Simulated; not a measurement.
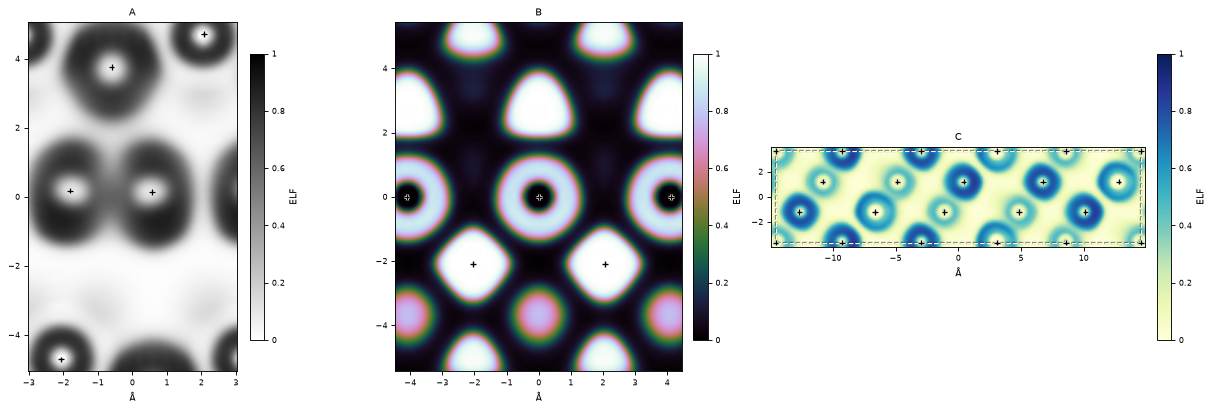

The electron localisation function of 3 systems, each on a plane through atoms (crosses mark nuclei in the plane).

Method: DFT PBEsol, scalar-relativistic, plane waves, PAW.

System 1: BaH$_{2}$, the (101) plane of the conventional cell. Space group Pnma.

System 2: Bi$_{2}$TeSe$_{2}$, the (110) plane of the conventional cell. Space group R3m; a structure from a database of computed crystals, not necessarily the ambient phase.

```
Bi Te Se
1.0
     4.20919    0.00000    0.00000
    -2.10460    3.64527    0.00000
     0.00000    0.00000   29.14642
Bi Te Se
6 3 6
Direct
  0.33333 0.66667 0.27068
  0.00000 0.00000 0.60401
  0.66667 0.33333 0.93734
  0.33333 0.66667 0.06576
  0.00000 0.00000 0.39909
  0.66667 0.33333 0.73242
  0.00000 0.00000 0.20911
  0.66667 0.33333 0.54244
  0.33333 0.66667 0.87577
  0.00000 0.00000 0.00254
  0.66667 0.33333 0.33588
  0.33333 0.66667 0.66921
  0.66667 0.33333 0.11858
  0.33333 0.66667 0.45192
  0.00000 0.00000 0.78525
```

System 3: ZrSe$_{3}$, the (010) plane of the conventional cell. Space group P2₁/m.

Which map belongs to which system?

Answer. Panel A is system 3, ZrSe$_{3}$: the plane holds Zr and Se. Se–Se (2.38 Å): the ELF peaks at about 0.60 between the atoms. Panel B is system 1, BaH$_{2}$: the plane holds Ba and H. Panel C is system 2, Bi$_{2}$TeSe$_{2}$: the plane holds Bi, Te and Se. Bi–Se (2.88 Å): the ELF is about 0.45 at the midpoint and 0.35 at its lowest between the atoms.

Run times: 3 timed runs behind this (PBEsol cell relaxation; inputs of 5 to 12 atoms) took 37 s to 4.2 min of wall time each, on 4 to 8 threads of AMD EPYC (Zen 3) or Intel Xeon Platinum 8375C (Ice Lake). Launch command of the longest: `dft run input.yaml --threads 4 --pin off --max-ram 10240MiB --backend cpu --events-out ev --progress --plain --runs-dir out`. The hosts were shared with other jobs. The program was a development build.
